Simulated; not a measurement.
Read the following structure.

```yaml
crystal:
  lattice:
    - [3.51330, 0.00000, 0.00000]
    - [0.00000, 3.51330, 0.00000]
    - [0.00000, 0.00000, 5.02295]
  atoms:
    - { symbol: Hf, position: [0.50000, 0.50000, 0.50000] }
    - { symbol: Hf, position: [0.00000, 0.00000, 0.00000] }
    - { symbol: O, position: [0.00000, 0.50000, 0.71504] }
    - { symbol: O, position: [0.50000, 0.00000, 0.78496] }
    - { symbol: O, position: [0.50000, 0.00000, 0.28496] }
    - { symbol: O, position: [0.00000, 0.50000, 0.21504] }
```

Q: What would you see if this were drawn?

A: The structure is one of HfO₂. The symmetry is that of P4_2/nmc (No. 137), on a primitive tetragonal lattice. The cell has 6 atoms, namely 2 Hf, 4 O. Hf is surrounded by eight O in a distorted cubic arrangement at 2.06 to 2.27 Å. O is linked to four Hf in a distorted tetrahedral arrangement at 2.06 to 2.27 Å. Some metal-metal contacts may not be counted. The bonds build a three-dimensional framework.

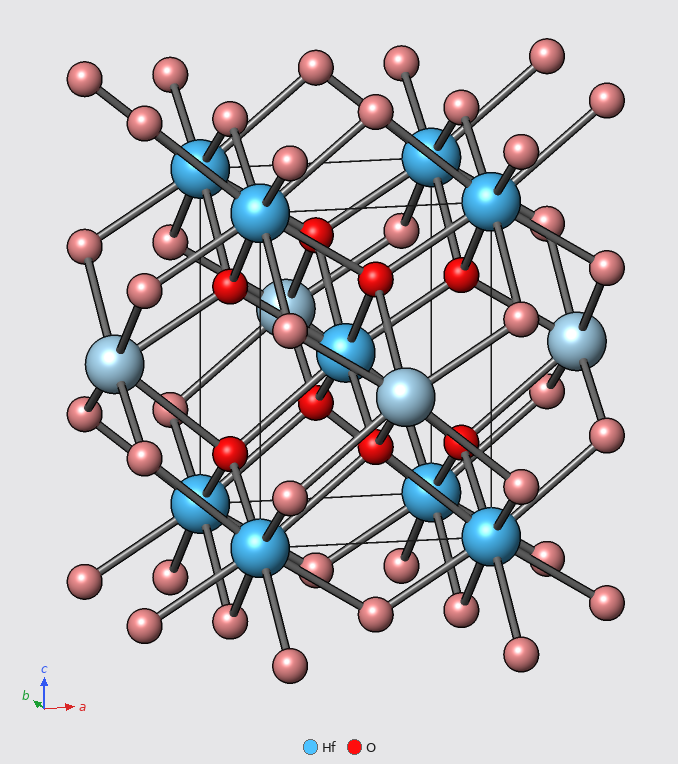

We look at a ball-and-stick model of the crystal slightly off an axis. The edges of the conventional unit cell are marked. Periodic images bonded to atoms of the box are shown as well, in fainter colours.

The structure was taken from a structure listed in the Materials Project. It was relaxed with the program, DFT PBE, scalar-relativistic, plane waves, PAW under a constraint or pressure on the cell, so some stress remains.

At this level of theory the cell isn't at rest (compressed, at 22 GPa), so its distances can differ from those at equilibrium, the more so the softer the solid.

Time and hardware: the PBE cell relaxation behind this (6 atoms in its input) needed 97 s of wall time on one thread of AMD EPYC 7R43 (Zen 3), with a peak memory of 0.46 GiB. The command was `dft run input.yaml --threads 1 --pin off --max-ram 3072MiB --backend cpu --events-out ev --progress --plain --runs-dir out`. The host was shared with other jobs. The program was a development build.
